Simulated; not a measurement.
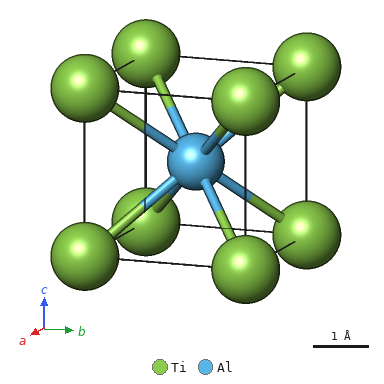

Shown here is a ball-and-stick view of the crystal, taken slightly off an axis. The parallelepiped is the conventional unit cell. Cell: a = 3.171 Å, b = 3.171 Å, c = 3.171 Å, α = 90.00°, β = 90.00°, γ = 90.00°.

Its composition is TiAl. Space group: Pm-3m (No. 221). Lattice: primitive cubic. Structure type: caesium chloride (CsCl, B2) type. The cell has 2 atoms, namely 1 Ti, 1 Al. The Ti atoms are each bonded to eight Al in a cubic arrangement at about 2.7 Å. About every Al there are eight Ti in a cubic arrangement at about 2.7 Å. Some metal-metal contacts may not be counted. The bonds build a three-dimensional framework.

Source of the structure: a structure listed in the Materials Project. The final geometry of a relaxation with DFT r2SCAN, scalar-relativistic, plane waves, PAW is shown.

Time and hardware: a run of the r2SCAN cell relaxation behind this (2 atoms in its input) took 16 s of wall time on 2 threads of Intel Xeon Platinum 8259CL (Skylake/Cascade Lake), with a peak memory of 0.47 GiB. The host was shared, so the time is rough. The program was a development build.
